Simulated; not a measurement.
A series of calculations on Be$_{2}$Ag

Part 1: Relaxation

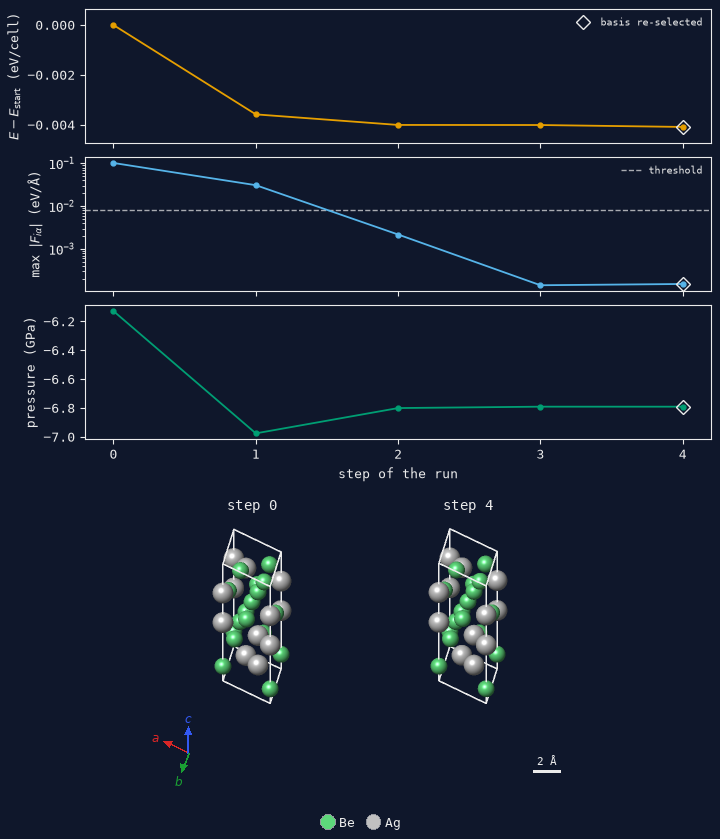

First and last geometry of a relaxation of crystalline Be₂Ag (set up in R-3m), with the history of the run. The picture is a spheres-only view of the conventional cell (3 times the calculation's cell), seen from a free direction. Lengths and directions refer to the drawn axes.

Case: biaxial strain in the a-b plane of +4.0 %; c and atoms relaxed.

Computed with an electronic-structure code, DFT PBEsol, scalar-relativistic, plane waves, PAW. (plane-wave cutoff 420 eV; k-point mesh 10 × 10 × 10; occupations gaussian; smearing width 0.1 eV; no spin polarisation; cell relaxed at fixed a, b, gamma; force threshold 0.008 eV/Å; at most 40 steps)

> Read the history and describe the run.

It converged. The largest moves relative to the cell, 0.013 Å, are those of Ag atoms. Be stays in place. The drawn cell changes as follows: a = b unchanged at 4.663 Å, c 10.718 → 10.774 Å (+0.5 %); the volume changes by +0.5 %. Some distances before and after: Ag–Ag 2.705 → 2.745 Å, Ag–Be 2.695 → 2.705 Å, Be–Be 2.237 → 2.244 Å, Ag–Ag 2.828 → 2.822 Å. The space group stays R-3m (No. 166). After 3 accepted moves (4 points after the start) the energy has fallen by 4.1 meV per cell of the calculation. The largest force component goes from 0.1 to 0.00015 eV/Å. Pressure: −6.13 GPa at the start and −6.79 GPa at the end. At 1 point the geometry stayed and the basis and grid were re-selected for the new cell (energy shift of 0.1 meV per cell of the calculation at most each time).

Part 2: Relaxation

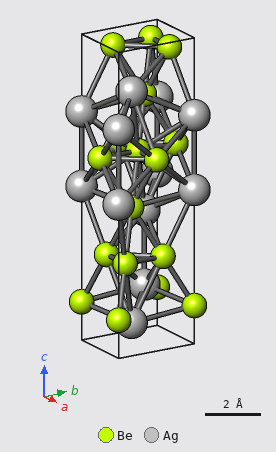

Starting structure of solid Be2Ag (set up in R-3m). The picture is a ball-and-stick view of the conventional cell (3 times the calculation's cell), seen slightly off an axis. Lengths and directions refer to the drawn axes.

Case: biaxial strain in the a-b plane of -6.0 %; c and atoms relaxed.

Computed with an electronic-structure code, DFT PBEsol, scalar-relativistic, plane waves, PAW.

Input
```yaml
crystal:
  lattice:
    - [0.0, 2.9799485116, 2.9799485116]
    - [2.9799485116, 0.0, 2.9799485116]
    - [3.182838623, 3.182838623, -0.2028901114]
  atoms:
    - { symbol: Be, position: [0.125, 0.125, 0.125] }
    - { symbol: Be, position: [0.625, 0.125, 0.125] }
    - { symbol: Be, position: [0.125, 0.125, 0.625] }
    - { symbol: Be, position: [0.125, 0.625, 0.125] }
    - { symbol: Ag, position: [0.5029995252, 0.5029995252, 0.4910014243] }
    - { symbol: Ag, position: [0.7470004748, 0.7470004748, 0.7589985757] }
basis:
  ecutwfc: 420
kpoints:
  mp_grid: { grid: [10, 10, 10] }
hamiltonian:
  xc: pbesol
scf:
  occupations: { method: gaussian, width: 0.1 }
output:
  forces: true
  stress: true
  eigenvalues: true
  write_density: true
  write_potential: true
  elf: true
  volumetric_format: npy
relax:
  adjacent_minimum: "off"
  f_tol: 0.008
  max_steps: 40
  cell: { stress_tol: 0.015, fix: [a, b, gamma] }
```

Command:
```bash
dft run input.yaml --threads 1 --pin off --max-ram 2560MiB --backend cpu --events-out ev --progress --plain --runs-dir out
```

Q: Predict the outcome.

A: The largest moves relative to the cell, 0.022 Å, are those of Ag5 and Ag6. Ag5 goes along +c. Be stays in place. The drawn cell changes as follows: a = b unchanged at 4.214 Å, c 11.377 → 11.427 Å (+0.4 %); the volume changes by +0.4 %. Among the contacts that change: Ag5–Ag6 2.776 → 2.744 Å, Be1–Ag5 2.695 → 2.724 Å, Ag5–Ag6 (another image) 2.637 → 2.656 Å, Be1–Ag5 (another image) 2.523 → 2.515 Å. The space group stays R-3m (No. 166). The energy falls by 6.3 meV per cell of the calculation in 3 accepted moves (4 points after the start). Largest force component: 0.16 eV/Å at the start, under 0.0001 eV/Å at the end. Pressure: 16.08 GPa at the start and 15.26 GPa at the end. The SCF was repeated once at an unchanged geometry on a basis and grid sized afresh for the cell, which shifted the energy by 0.1 meV per cell of the calculation at most. The run took 14 s on 1 thread of AMD EPYC 9R45 96-Core Processor (Zen 5), with other jobs on the host, peak memory 0.48 GiB.

Part 3: Series

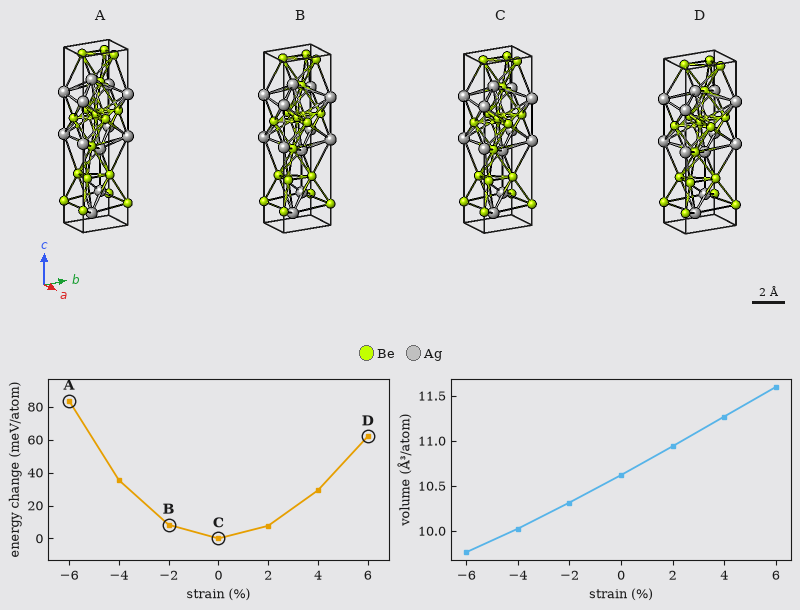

Members of a series of calculations on crystalline Be2Ag (set up in Fd-3m), marked on the first curve. A ball-and-stick model of the conventional cell (3 times the calculation's cell), seen slightly off an axis. Lengths and directions refer to the drawn axes.

Computed with an electronic-structure code, DFT PBEsol, scalar-relativistic, plane waves, PAW. (plane-wave cutoff 420 eV; k-point mesh 10 × 10 × 10; occupations gaussian; smearing width 0.1 eV; no spin polarisation)

### Which kind of strain is it, and how does the structure respond?

Biaxial strain in the a–b plane, c and atoms relaxed. A (strain −6.0 %): energy change 83.7 meV/atom, volume 9.76 Å³ per atom. B (strain −2.0 %): energy change 8.3 meV/atom, volume 10.32 Å³ per atom. C (strain 0.0 %): energy change 0.0 meV/atom, volume 10.62 Å³ per atom. D (strain 6.0 %): energy change 62.0 meV/atom, volume 11.60 Å³ per atom. The rest compares A with D. The drawn cell changes as follows: a = b 4.214 → 4.752 Å (+12.8 %), c 11.427 → 10.673 Å (−6.6 %); the volume changes by +18.8 %. Some distances before and after: Ag–Be 2.491 → 2.774 Å, Be–Be 2.107 → 2.376 Å, Ag–Be 2.515 → 2.744 Å.
